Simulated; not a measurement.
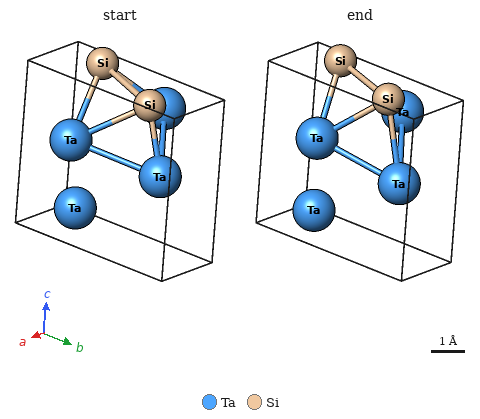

The structure of solid Ta2Si (set up in P1) before (left) and after (right) a relaxation, at one scale.

Style: ball-and-stick. Shown: the cell of the calculation, slightly off an axis.

Case: input fault: a relaxation cut at too few steps.

The calculation used DFT PBEsol, scalar-relativistic, plane waves, PAW. Settings: plane-wave cutoff 420 eV; k-point mesh 6 × 6 × 6; occupations gaussian; smearing width 0.1 eV; no spin polarisation; cell and atoms relaxed; force threshold 0.005 eV/Å; at most 3 steps.

What changed between the two?

Answer. The relaxation stopped without meeting its thresholds, so the last structure isn't shown to be converged. It used up its limit of 3 steps. The atom that moves furthest relative to the cell is a Si atom (0.22 Å along [1 0 2]). Largest moves by element: Si 0.22 Å, Ta 0.21 Å. The drawn cell changes as follows: a 5.044 → 5.016 Å (−0.6 %), b 5.044 → 5.010 Å (−0.7 %), c 5.044 → 5.024 Å (−0.4 %), γ 120.0° → 119.7°; the volume changes by −1.4 %. Among the contacts that change: Si–Ta 2.217 → 2.623 Å, Si–Ta 2.995 → 2.625 Å, Si–Ta 2.969 → 2.621 Å, Si–Ta 2.886 → 2.619 Å. Within 0.06 Å the space group is P1 at the start and I4/mcm at the end; at a tighter tolerance it can be lower. The energy falls by 395 meV per atom in 2 geometry steps. Largest force component: 6.5 eV/Å at the start, 0.11 eV/Å at the end. Pressure: 6.32 GPa at the start and −0.07 GPa at the end. Cost: 3.7 min on 1 thread of Intel(R) Xeon(R) Processor @ 2.50GHz (Skylake/Cascade Lake), on a shared host, peak memory 0.58 GiB.
